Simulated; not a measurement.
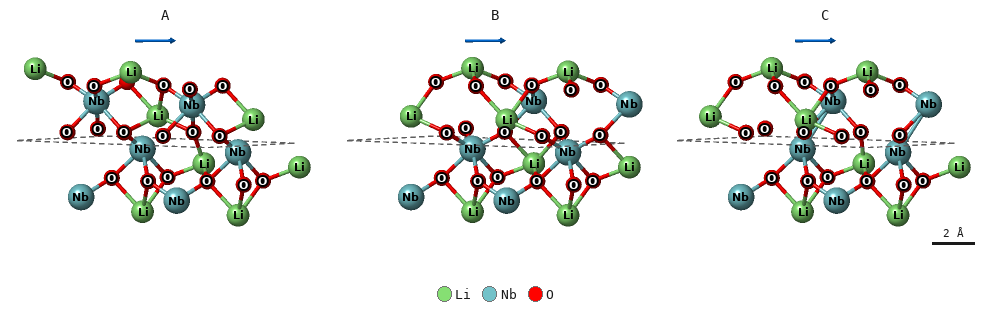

A crystal of LiNbO₃ (R3c): the crystal above a cut along the (0 0 −1) plane of the conventional cell (between a plane of Nb below and one of O above, 0.88 Å apart) is slid rigidly by fractions of an in-plane lattice vector 8.99 Å long (a generalised stacking fault). One cut stands in each cell, which starts 9.3 Å high; nothing is relaxed, and the dashed outline marks the cut, the arrow on top the direction of slip. A ball-and-stick model of the layers on both sides of the cut, seen from the side, nearly along the cut plane.

Computed with DFT PBE, scalar-relativistic, plane waves, PAW. (plane-wave cutoff 420 eV; k-point mesh 5 × 5 × 3; occupations gaussian; smearing width 0.05 eV; no spin polarisation). Energies (free energies at the smearing named) are counted from the relaxed crystal.

Question: Order these geometries by energy, lowest first.

Answer: Lowest first: B (the slip 0.00, 0 mJ/m²), A (the slip 0.417, 6191 mJ/m²), C (the slip 0.833, 25601 mJ/m²). Over the whole scan: the curve starts and ends at zero, since a full lattice vector restores the crystal. Its highest computed point is 25601 mJ/m² at slip 0.833. The local minimum at 0.25 (5890 mJ/m²) is a metastable fault on this line; the lower of the two humps that part it from the perfect crystal is 8401 mJ/m² high. The local minimum at 0.667 (3165 mJ/m²) is a metastable fault on this line; the lower of the two humps that part it from the perfect crystal is 10855 mJ/m² high. The path isn't symmetric about half-way. Relaxation across the fault would lower the values.

Time and hardware: 12 of the runs behind this (PBE single point; inputs of 20 atoms) took 13 to 29 s of wall time each (median 19 s), on 2 threads of Intel Xeon 6975P-C (Granite Rapids). Launch command: `dft run input.yaml --threads 2 --pin off --max-ram 5120MiB --backend cpu --events-out ev --progress --plain --runs-dir out`. The hosts were shared, so the times are rough. The program was a development build.
